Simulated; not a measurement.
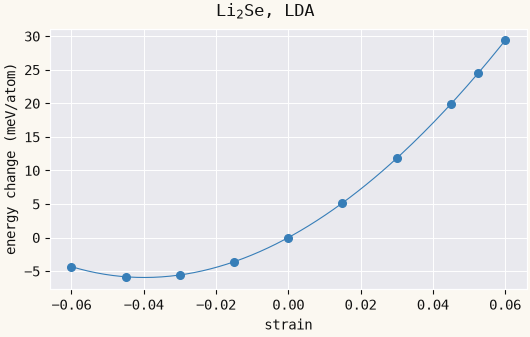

Plotted: energy change against strain for Li₂Se, space group Fm-3m (No. 225).

Structure:
```xyz
3
Lattice="0.0000 3.0025 3.0025 3.0025 0.0000 3.0025 3.0025 3.0025 0.0000" Properties=species:S:1:pos:R:3 pbc="T T T"
Li    1.5012    1.5012    1.5012
Li    4.5038    4.5038    4.5038
Se    0.0000    0.0000    0.0000
```

Calculation: homogeneous strain of a crystal along one Voigt pattern with engineering shear, fractional coordinates fixed, by plane-wave density functional theory with PAW datasets, free energies less that of the undisturbed cell, pressure positive in compression; scalar-relativistic. Level: LDA, no spin polarisation.

- wave cutoff: 420 eV
- k mesh: 8×8×8
- occupations: Gaussian
- smearing width: 0.05 eV
- k shift: (0, 0, 0) (mesh steps)
- start: as given
- strain pattern: (0, 0, 1, 0, 0, 0) (xx yy zz yz xz xy with engineering shear)

From this curve and the settings, what does the calculation give for the tensile stress summed over the strain pattern, pressure and gap on the k mesh at the same points?

The tensile stress summed over the strain pattern rises from −1.437 GPa at strain −0.0600 to 5.996 GPa at 0.0600, and changes sign near −0.040. The pressure falls from −0.656 GPa at strain −0.0600 to −4.049 GPa at 0.0600. The gap on the k mesh stays open and runs from 2.479 eV at strain −0.0600 to 2.716 eV at 0.0600, with its largest value, 2.812 eV, at 0.0000.

```
 strain  tensile stress summed over the strain pattern (GPa)  pressure (GPa)  gap on the k mesh (eV)
-0.0600                                               -1.437          -0.656                   2.479
-0.0450                                               -0.359          -1.196                   2.564
-0.0300                                                0.671          -1.698                   2.647
-0.0150                                                1.656          -2.165                   2.730
 0.0000                                                2.599          -2.599                   2.812
 0.0150                                                3.502          -3.003                   2.789
 0.0300                                                4.368          -3.378                   2.765
 0.0450                                                5.199          -3.726                   2.740
 0.0525                                                5.602          -3.890                   2.728
 0.0600                                                5.996          -4.049                   2.716
```

Keep in mind: reference crystal is not relaxed.

Timing: 10 of the runs behind this (LDA single point; inputs of 3 atoms) took 0.99 to 1.9 s of wall time each (median 1.8 s), on one thread (processor not recorded). The program was a development build.
